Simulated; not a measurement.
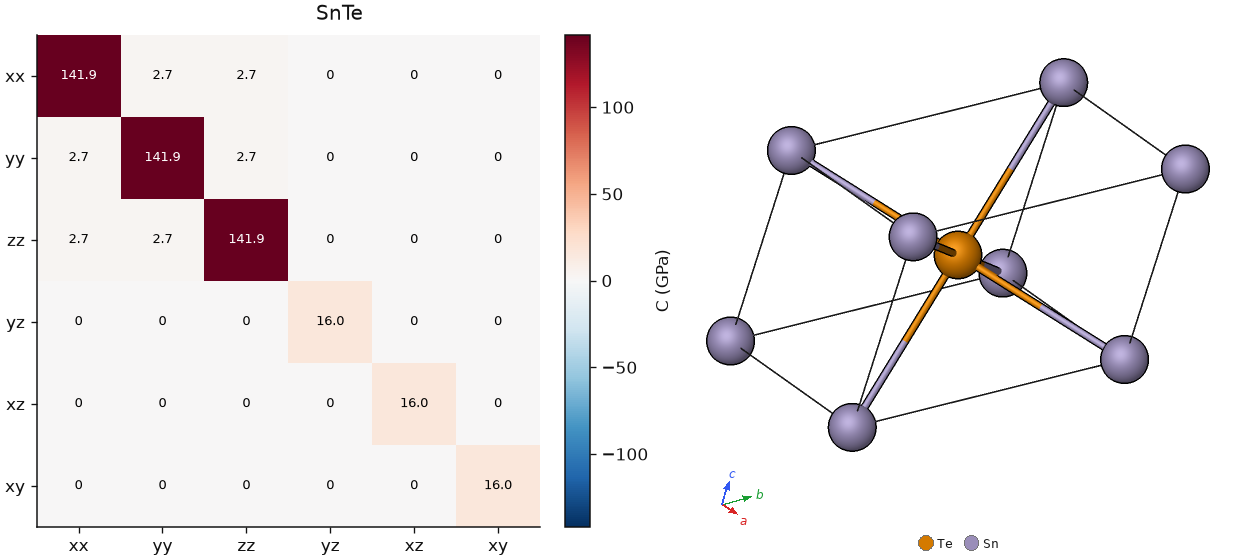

Caption: Stiffness matrix in Voigt order for SnTe, space group Fm-3m (No. 225). The cell is drawn beside the plot.

All six eigenvalues of the matrix are positive (the least is 16 GPa), so the crystal is mechanically stable. Over all directions E runs from 43 to 142 GPa, a ratio of 3.3, a strong anisotropy. E is 142 GPa along x, y and z alike, and 43 GPa along the body diagonal x + y + z. The Hill averages are K = 49 GPa and G = 30 GPa; K/G = 1.62.

Method: plane-wave DFT, no spin polarisation; elastic constants in Voigt order on the axes of the given cell. Level: PBE.

- k mesh: 5×5×5
- occupations: fixed
- potentials: built-in PAW
- wave cutoff: 420 eV
- density cutoff: 1680 eV
- program settings: xc grid level 2, xc grid task forces

Structure:
```
CELL_PARAMETERS angstrom
0.00000 3.15085 3.15085
3.15085 0.00000 3.15085
3.15085 3.15085 0.00000
ATOMIC_POSITIONS crystal
Te 0.50000 0.50000 0.50000
Sn 0.00000 0.00000 0.00000
```

The PBE elastic-constant run behind this (2 atoms in its input) took 4.1 s on 2 threads of Intel Xeon Platinum 8488C (Sapphire Rapids), with a peak memory of 0.41 GiB. The host was shared with other jobs. The program was a development build.
